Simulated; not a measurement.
The coordinates of a crystal:

```yaml
crystal:
  lattice:
    - [3.27142, 0.00000, 0.00000]
    - [-1.63571, 2.83313, 0.00000]
    - [0.00000, 0.00000, 19.74596]
  atoms:
    - { symbol: Mo, position: [0.00000, 0.00000, 0.00024] }
    - { symbol: Se, position: [0.33333, 0.66667, 0.24931] }
    - { symbol: Se, position: [0.66667, 0.33333, 0.08445] }
    - { symbol: Mo, position: [0.66667, 0.33333, 0.33357] }
    - { symbol: Se, position: [0.00000, 0.00000, 0.58264] }
    - { symbol: Se, position: [0.33333, 0.66667, 0.41778] }
    - { symbol: Mo, position: [0.33333, 0.66667, 0.66691] }
    - { symbol: Se, position: [0.66667, 0.33333, 0.91598] }
    - { symbol: Se, position: [0.00000, 0.00000, 0.75112] }
```

Describe what this structure looks like.

Its composition is MoSe2. It takes space group R3m (No. 160) on a rhombohedral (trigonal R) lattice. In the cell are 3 Mo, 6 Se, which makes 3 formula units. Mo is linked to six Se in a trigonal prismatic arrangement at 2.52 Å. Each Se atom is coordinated by three Mo in a trigonal pyramidal arrangement at 2.52 Å. Some metal-metal contacts may not be counted. The contacts within bonding distance build MoSe2 layers parallel to (001).

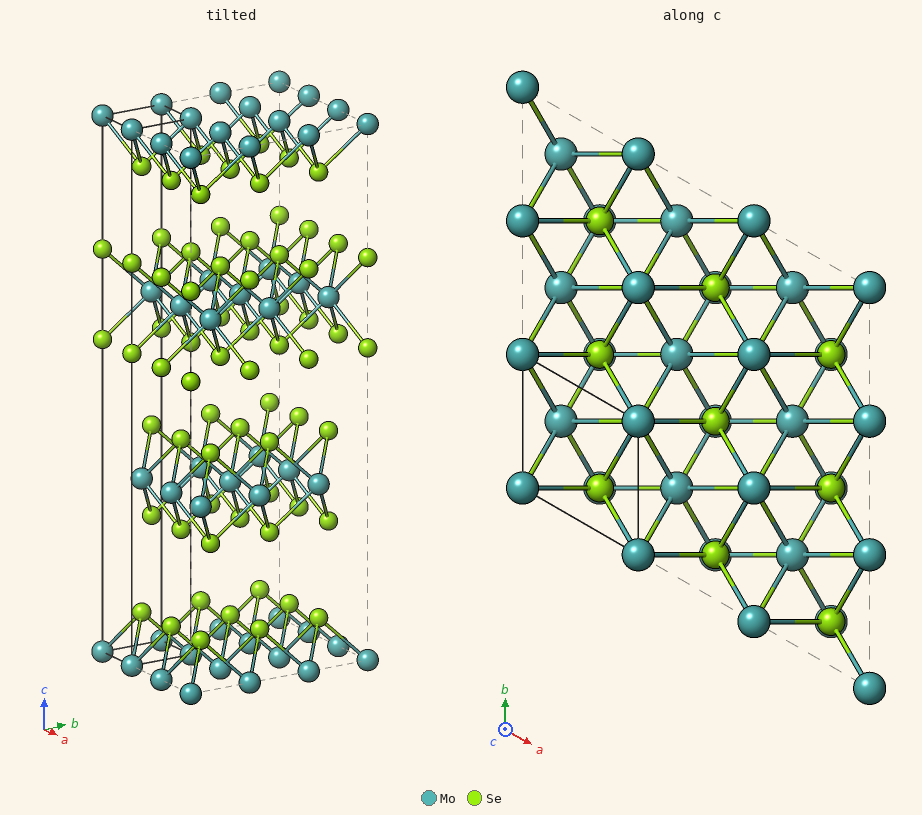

Structure drawing (ball-and-stick), viewed slightly off an axis and along the c axis. Shown are 3×3×1 repeats of the conventional unit cell, one of them outlined in solid lines. Colours: molybdenum teal, selenium green.

Starting structure: a structure listed in the Materials Project, with elements exchanged, so it need not be a known form of the compound. What is shown is the relaxed result from the program, DFT PBEsol, scalar-relativistic, plane waves, PAW.

Time and hardware: a run of the PBEsol cell relaxation behind this (3 atoms in its input) took 3.8 min (wall time) on one thread of Intel Xeon Platinum 8259CL (Skylake/Cascade Lake), with a peak memory of 0.59 GiB. Launch command: `dft run input.yaml --threads 1 --pin off --max-ram 2560MiB --backend cpu --events-out ev --progress --plain --runs-dir out`. The host was shared, so the time is rough. The program was a development build.
